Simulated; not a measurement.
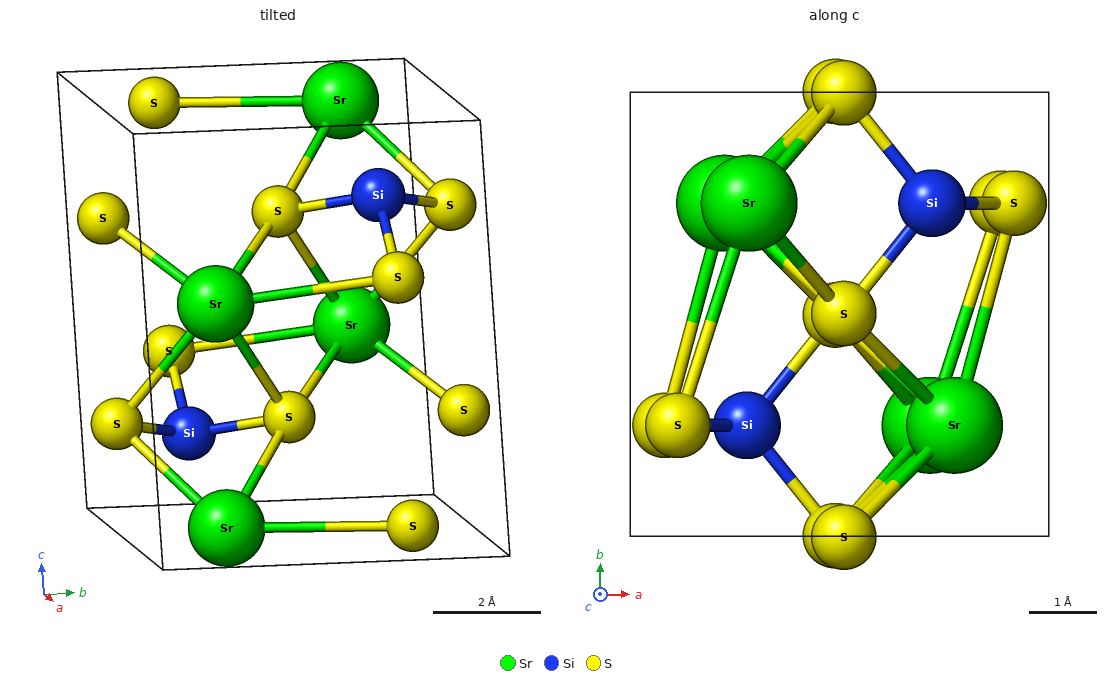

Crystal structure, ball-and-stick style, seen slightly off an axis and along the c axis. Thin lines show the conventional unit cell, with boundary atoms drawn in all their periodic places.

Sr$_{2}$SiS$_{4}$, space group P2_1/m (No. 11), a = 6.602 Å, b = 6.659 Å, c = 8.259 Å, α = 90.00°, β = 108.24°, γ = 90.00°. The structure comes from a structure listed in the Materials Project. Earlier steps of the study may have refined or changed the cell and positions. A calculation with the program used it as input.

This one geometry was computed with an electronic-structure code (DFT, plane waves, PAW) at five levels of theory: r2SCAN, HSE06, PBE, PBE0 and PBE with spin-orbit coupling. It was relaxed beforehand with r2SCAN.

> How does the band gap change with the level of theory?

PBE with spin-orbit coupling: a gap of 2.96 eV, indirect; PBE: a gap of 2.96 eV, indirect; r2SCAN: a gap of 3.40 eV, indirect; HSE06: a gap of 3.96 eV, indirect; PBE0: a gap of 4.69 eV, indirect.

> Collect the results in a table.

| level | cutoff (eV) | k-mesh of the run's cell | gap (eV) | pressure (GPa) |
| --- | --- | --- | --- | --- |
| r2SCAN | 500 | 4×4×4 | 3.40 | 0.0 |
| HSE06 | 420 | 2×2×2 | 3.96 | 0.0 |
| PBE | 420 | 4×4×4 | 2.96 | 1.0 |
| PBE0 | 420 | 2×2×2 | 4.69 | -0.1 |
| PBE with spin-orbit coupling | 420 | 4×4×4 | 2.96 | 1.0 |

Gaps are taken on the k-mesh or band path of each run.

Time and hardware: 5 timed runs behind this (inputs of 14 atoms) took 11 to 42 s of wall time each (median 30 s), on one NVIDIA H100 GPU, with 2 threads of AMD EPYC 7R13 (Zen 3). Of these: PBE band structure, 11 s; r2SCAN single point, 30 s; HSE06 single point, 30 s; PBE0 single point, 42 s. The times give a sense of scale, and aren't a controlled comparison. The hosts were shared with other jobs. The program was a development build.
